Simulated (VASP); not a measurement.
# Geometry relaxation of BaTiO3 (part 2 of 2)

Continued. System: BaTiO3 (Pm-3m, 5 atoms in the cell). Method: Kohn-Sham DFT of a periodic cell, RPBE, VASP PAW PBE potentials, recommended, no spin polarisation (VASP 6.6.1); cutoff 600 eV, 8×8×8 k-mesh, Gaussian smearing of 0.03 eV. The structure derives from an entry of the Crystallography Open Database.

Geometry of the input (Å; fractional positions):
```
4.0060  0.0000  0.0000
0.0000  4.0060  0.0000
0.0000  0.0000  4.0060
Ba 0.5000  0.5000  0.5000
Ti 0.0000  0.0000  0.0000
O  0.5000  0.0000  0.0000
O  0.0000  0.5000  0.0000
O  0.0000  0.0000  0.5000
```

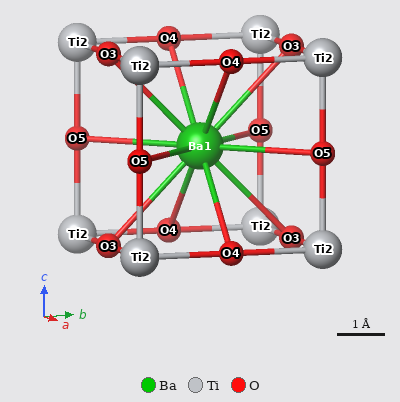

The geometry at step 1 of the log (ball-and-stick view of the cell of the calculation, seen slightly off an axis; atoms are numbered from 1 in the order of the input).

### Parts of OUTCAR, continued
```
------------------------ aborting loop because EDIFF is reached ----------------------------------------

  FORCE on cell =-STRESS in cart. coord.  units (eV):
  Direction    XX          YY          ZZ          XY          YZ          ZX
  --------------------------------------------------------------------------------------
  -------------------------------------------------------------------------------------
  Total        3.0235873      3.0235873      3.0235873      0.0000000      0.0000000     -0.0000000
  in kB       75.3529504     75.3529504     75.3529504      0.0000000      0.0000000     -0.0000000
  external PRESSURE =      75.3529504 kB  Pullay stress =       0.0000000 kB

 VOLUME and BASIS-vectors are now :
 -----------------------------------------------------------------------------
  energy-cutoff  :      600.00
  volume of cell :       64.29
      direct lattice vectors                 reciprocal lattice vectors
     4.006000000  0.000000000  0.000000000     0.249625562  0.000000000  0.000000000
     0.000000000  4.006000000  0.000000000     0.000000000  0.249625562  0.000000000
     0.000000000  0.000000000  4.006000000     0.000000000  0.000000000  0.249625562

 POSITION                                       TOTAL-FORCE (eV/Angst)
 -----------------------------------------------------------------------------------
      2.00300      2.00300      2.00300         0.000000      0.000000      0.000000
      0.00000      0.00000      0.00000         0.000000      0.000000      0.000000
      2.00300      0.00000      0.00000         0.000000      0.000000      0.000000
      0.00000      2.00300      0.00000         0.000000      0.000000      0.000000
      0.00000      0.00000      2.00300         0.000000      0.000000      0.000000
 -----------------------------------------------------------------------------------
    total drift:                                0.000000      0.000000     -0.000000

  FREE ENERGIE OF THE ION-ELECTRON SYSTEM (eV)
  ---------------------------------------------------
  free  energy   TOTEN  =       -37.8638470315 eV

  energy  without entropy=      -37.8638470315  energy(sigma->0) =      -37.86384703

--------------------------------------- Ionic step        2  -------------------------------------------

 number of electron      40.0000026 magnetization

------------------------ aborting loop because EDIFF is reached ----------------------------------------

  FORCE on cell =-STRESS in cart. coord.  units (eV):
  Direction    XX          YY          ZZ          XY          YZ          ZX
  --------------------------------------------------------------------------------------
  -------------------------------------------------------------------------------------
  Total       -2.3625096     -2.3625096     -2.3625096      0.0000000      0.0000000      0.0000000
  in kB      -54.0114658    -54.0114658    -54.0114658      0.0000000      0.0000000      0.0000000
  external PRESSURE =     -54.0114658 kB  Pullay stress =       0.0000000 kB

 VOLUME and BASIS-vectors are now :
 -----------------------------------------------------------------------------
  energy-cutoff  :      600.00
  volume of cell :       70.08
      direct lattice vectors                 reciprocal lattice vectors
     4.122867740  0.000000000 -0.000000000     0.242549619 -0.000000000 -0.000000000
     0.000000000  4.122867740 -0.000000000    -0.000000000  0.242549619 -0.000000000
     0.000000000  0.000000000  4.122867740     0.000000000  0.000000000  0.242549619

 POSITION                                       TOTAL-FORCE (eV/Angst)
 -----------------------------------------------------------------------------------
      2.06143      2.06143      2.06143         0.000000      0.000000      0.000000
      0.00000      0.00000      0.00000        -0.000000     -0.000000      0.000000
      2.06143      0.00000     -0.00000        -0.000000     -0.000000      0.000000
      0.00000      2.06143     -0.00000        -0.000000     -0.000000      0.000000
      0.00000      0.00000      2.06143        -0.000000      0.000000      0.000000
 -----------------------------------------------------------------------------------
    total drift:                                0.000000      0.000000     -0.000000

  FREE ENERGIE OF THE ION-ELECTRON SYSTEM (eV)
  ---------------------------------------------------
  free  energy   TOTEN  =       -37.8831265000 eV

  energy  without entropy=      -37.8831265000  energy(sigma->0) =      -37.88312650

--------------------------------------- Ionic step        3  -------------------------------------------

 number of electron      40.0000027 magnetization

 Free energy of the ion-electron system (eV)
  ---------------------------------------------------
  ext. energy  EPLUGINS =         0.00000000
  ---------------------------------------------------
  free energy    TOTEN  =       -37.93153960 eV

  energy without entropy =      -37.93153960  energy(sigma->0) =      -37.93153960

 E-fermi :   3.8501     XC(G=0): -10.7878     alpha+bet :-13.8497

 val. band max:        3.6133587688   @ k =   0.5000   0.5000   0.5000
 cond. band min:       5.2965691946   @ k =   0.0000   0.0000   0.0000
 fundamental gap:      1.6832104258
 Fermi energy:         3.8501284117

 k-point     1 :       0.0000    0.0000    0.0000
  band No.  band energies     occupation
      1     -53.3819      2.00000
      2     -29.4940      2.00000
      3     -29.4940      2.00000
      4     -29.4940      2.00000
      5     -21.3818      2.00000
      6     -13.2563      2.00000
      7     -12.5877      2.00000
      8     -12.5877      2.00000
      9      -6.5537      2.00000
     10      -6.5537      2.00000
     11      -6.5537      2.00000
     12       1.3052      2.00000
     13       1.3052      2.00000
     14       1.3052      2.00000
     15       2.6054      2.00000
     16       2.6054      2.00000
     17       2.6054      2.00000
     18       3.4261      2.00000
     19       3.4261      2.00000
     20       3.4261      2.00000
     21       5.2966      0.00000
     22       5.2966      0.00000
     23       5.2966      0.00000
     24       7.1776      0.00000

 k-point     2 :       0.1250    0.0000    0.0000
  band No.  band energies     occupation
      1     -53.3818      2.00000
      2     -29.5000      2.00000
      3     -29.4938      2.00000
      4     -29.4938      2.00000
      5     -21.3689      2.00000
      6     -13.2565      2.00000
      7     -12.5833      2.00000
      8     -12.5814      2.00000
      9      -6.5344      2.00000
     10      -6.5344      2.00000
     11      -6.5056      2.00000
     12       1.0710      2.00000
     13       1.2726      2.00000
     14       1.2726      2.00000
     15       2.4372      2.00000
     16       2.4372      2.00000
     17       2.4789      2.00000
     18       3.0529      2.00000
     19       3.3205      2.00000
     20       3.3205      2.00000
     21       5.3158      0.00000
     22       5.5864      0.00000
     23       5.5864      0.00000
     24       7.1783      0.00000

 k-point     3 :       0.2500    0.0000    0.0000
  band No.  band energies     occupation
      1     -53.3815      2.00000
      2     -29.5143      2.00000
      3     -29.4933      2.00000
      4     -29.4933      2.00000
      5     -21.3375      2.00000
      6     -13.2920      2.00000
      7     -12.5727      2.00000
      8     -12.5240      2.00000
      9      -6.4867      2.00000
     10      -6.4867      2.00000
     11      -6.3908      2.00000
     12       0.5155      2.00000
     13       1.1687      2.00000
     14       1.1687      2.00000
     15       2.1270      2.00000
     16       2.1270      2.00000
     17       2.2027      2.00000
     18       2.3974      2.00000
     19       3.1260      2.00000
     20       3.1260      2.00000
     21       5.3631      0.00000
     22       6.1701      0.00000
     23       6.1701      0.00000
     24       7.1801      0.00000

 k-point     4 :       0.3750    0.0000    0.0000
  band No.  band energies     occupation
      1     -53.3812      2.00000
      2     -29.5286      2.00000
      3     -29.4928      2.00000
      4     -29.4928      2.00000
      5     -21.3057      2.00000
      6     -13.3635      2.00000
      7     -12.5621      2.00000
      8     -12.4208      2.00000
      9      -6.4376      2.00000
     10      -6.4376      2.00000
     11      -6.2779      2.00000
     12      -0.0226      2.00000
     13       1.0244      2.00000
     14       1.0244      2.00000
     15       1.9137      2.00000
     16       1.9209      2.00000
     17       1.9209      2.00000
     18       1.9575      2.00000
     19       2.9669      2.00000
     20       2.9669      2.00000
     21       5.4117      0.00000
     22       6.6752      0.00000
     23       6.6752      0.00000
     24       7.1819      0.00000

 k-point     5 :       0.5000    0.0000    0.0000
  band No.  band energies     occupation
      1     -53.3811      2.00000
      2     -29.5345      2.00000
      3     -29.4926      2.00000
      4     -29.4926      2.00000
      5     -21.2923      2.00000
      6     -13.3994      2.00000
      7     -12.5576      2.00000
      8     -12.3686      2.00000
      9      -6.4168      2.00000
     10      -6.4168      2.00000
     11      -6.2317      2.00000
     12      -0.2393      2.00000
     13       0.9538      2.00000
     14       0.9538      2.00000
     15       1.7416      2.00000
     16       1.8588      2.00000
     17       1.8588      2.00000
     18       1.8632      2.00000
     19       2.9071      2.00000
     20       2.9071      2.00000
     21       5.4323      0.00000
     22       6.8722      0.00000
     23       6.8722      0.00000
     24       7.1826      0.00000

 [... the levels of 18 k-points are left out ...]

 k-point    24 :       0.5000    0.3750    0.1250
  band No.  band energies     occupation
      1     -53.3804      2.00000
      2     -29.5322      2.00000
      3     -29.5261      2.00000
      4     -29.4971      2.00000
      5     -21.2333      2.00000
      6     -12.9149      2.00000
      7     -12.5197      2.00000
      8     -12.5150      2.00000
      9      -6.6730      2.00000
     10      -6.6263      2.00000
     11      -6.3793      2.00000
     12      -0.4365      2.00000
     13       0.0557      2.00000
     14       0.1319      2.00000
     15       1.0649      2.00000
     16       1.2126      2.00000
     17       1.6503      2.00000
     18       2.7376      2.00000
     19       2.7417      2.00000
     20       3.4430      2.00000
     21       6.7790      0.00000
     22       6.9475      0.00000
     23       7.2051      0.00000
     24       8.4035      0.00000

 [... further k-points ...]

------------------------ aborting loop because EDIFF is reached ----------------------------------------

  FORCE on cell =-STRESS in cart. coord.  units (eV):
  Direction    XX          YY          ZZ          XY          YZ          ZX
  --------------------------------------------------------------------------------------
  -------------------------------------------------------------------------------------
  Total       -0.0076850     -0.0076850     -0.0076850      0.0000000      0.0000000      0.0000000
  in kB       -0.1828950     -0.1828950     -0.1828950      0.0000000      0.0000000      0.0000000
  external PRESSURE =      -0.1828950 kB  Pullay stress =       0.0000000 kB

 VOLUME and BASIS-vectors are now :
 -----------------------------------------------------------------------------
  energy-cutoff  :      600.00
  volume of cell :       67.32
      direct lattice vectors                 reciprocal lattice vectors
     4.068031161  0.000000000 -0.000000000     0.245819159 -0.000000000 -0.000000000
     0.000000000  4.068031161 -0.000000000    -0.000000000  0.245819159 -0.000000000
     0.000000000  0.000000000  4.068031161     0.000000000  0.000000000  0.245819159

 POSITION                                       TOTAL-FORCE (eV/Angst)
 -----------------------------------------------------------------------------------
      2.03402      2.03402      2.03402         0.000000     -0.000000      0.000000
      0.00000      0.00000      0.00000        -0.000000     -0.000000      0.000000
      2.03402      0.00000     -0.00000        -0.000000     -0.000000      0.000000
      0.00000      2.03402     -0.00000        -0.000000     -0.000000      0.000000
      0.00000      0.00000      2.03402        -0.000000      0.000000      0.000000
 -----------------------------------------------------------------------------------
    total drift:                                0.000000      0.000000     -0.000000

  FREE ENERGIE OF THE ION-ELECTRON SYSTEM (eV)
  ---------------------------------------------------
  free  energy   TOTEN  =       -37.9315396025 eV

  energy  without entropy=      -37.9315396025  energy(sigma->0) =      -37.93153960

 reached required accuracy - stopping structural energy minimisation
```

### CONTCAR
```
BaTiO3
   1.00000000000000
     4.0680311614995119    0.0000000000000000   -0.0000000000000000
     0.0000000000000000    4.0680311614995119   -0.0000000000000000
     0.0000000000000000    0.0000000000000000    4.0680311614995119
  Ba              Ti              O
     1     1     3
Direct
     0.5000000000000000    0.5000000000000000    0.5000000000000000
     0.0000000000000000    0.0000000000000000    0.0000000000000000
     0.5000000000000000    0.0000000000000000    0.0000000000000000
     0.0000000000000000    0.5000000000000000    0.0000000000000000
     0.0000000000000000    0.0000000000000000    0.5000000000000000

  0.00000000E+00  0.00000000E+00  0.00000000E+00
  0.00000000E+00  0.00000000E+00  0.00000000E+00
  0.00000000E+00  0.00000000E+00  0.00000000E+00
  0.00000000E+00  0.00000000E+00  0.00000000E+00
  0.00000000E+00  0.00000000E+00  0.00000000E+00
```

### Trajectory as extended XYZ (Å, eV, eV/Å), 3 frames, from step=0 to step=2
```
5
Lattice="4.0060 0.0000 0.0000 0.0000 4.0060 0.0000 0.0000 0.0000 4.0060" Properties=species:S:1:pos:R:3:forces:R:3 step=0 energy=-37.86385
Ba    2.0030    2.0030    2.0030    0.0000   0.0000   0.0000
Ti    0.0000    0.0000    0.0000    0.0000   0.0000   0.0000
O     2.0030    0.0000    0.0000    0.0000   0.0000   0.0000
O     0.0000    2.0030    0.0000    0.0000   0.0000   0.0000
O     0.0000    0.0000    2.0030    0.0000   0.0000   0.0000
5
Lattice="4.1229 0.0000 -0.0000 0.0000 4.1229 -0.0000 0.0000 0.0000 4.1229" Properties=species:S:1:pos:R:3:forces:R:3 step=1 energy=-37.88313
Ba    2.0614    2.0614    2.0614    0.0000   0.0000   0.0000
Ti    0.0000    0.0000    0.0000    0.0000   0.0000   0.0000
O     2.0614    0.0000    0.0000    0.0000   0.0000   0.0000
O     0.0000    2.0614    0.0000    0.0000   0.0000   0.0000
O     0.0000    0.0000    2.0614    0.0000   0.0000   0.0000
5
Lattice="4.0680 0.0000 -0.0000 0.0000 4.0680 -0.0000 0.0000 0.0000 4.0680" Properties=species:S:1:pos:R:3:forces:R:3 step=2 energy=-37.93154
Ba    2.0340    2.0340    2.0340    0.0000   0.0000   0.0000
Ti    0.0000    0.0000    0.0000    0.0000   0.0000   0.0000
O     2.0340    0.0000    0.0000    0.0000   0.0000   0.0000
O     0.0000    2.0340    0.0000    0.0000   0.0000   0.0000
O     0.0000    0.0000    2.0340    0.0000   0.0000   0.0000
```

### Key numbers

```csv
quantity,value
outcome,converged
space group (tolerance 0.01 Å),Pm-3m (221)
electrons treated,40
free energy,−37.9315 eV
Fermi energy,3.850 eV
gap on the k-point mesh,1.68 eV
pressure,−0.02 GPa
final volume,67.32 Å³
largest force (length of the vector) at the end,under 0.001 eV/Å
final cell,"a = 4.068 Å, b = 4.068 Å, c = 4.068 Å, α = 90.00°, β = 90.00°, γ = 90.00°"
hardware,"1 thread of Intel Xeon (Granite Rapids), 64 GiB of memory available, shared host"
wall time,49 s
peak memory,0.23 GiB
```
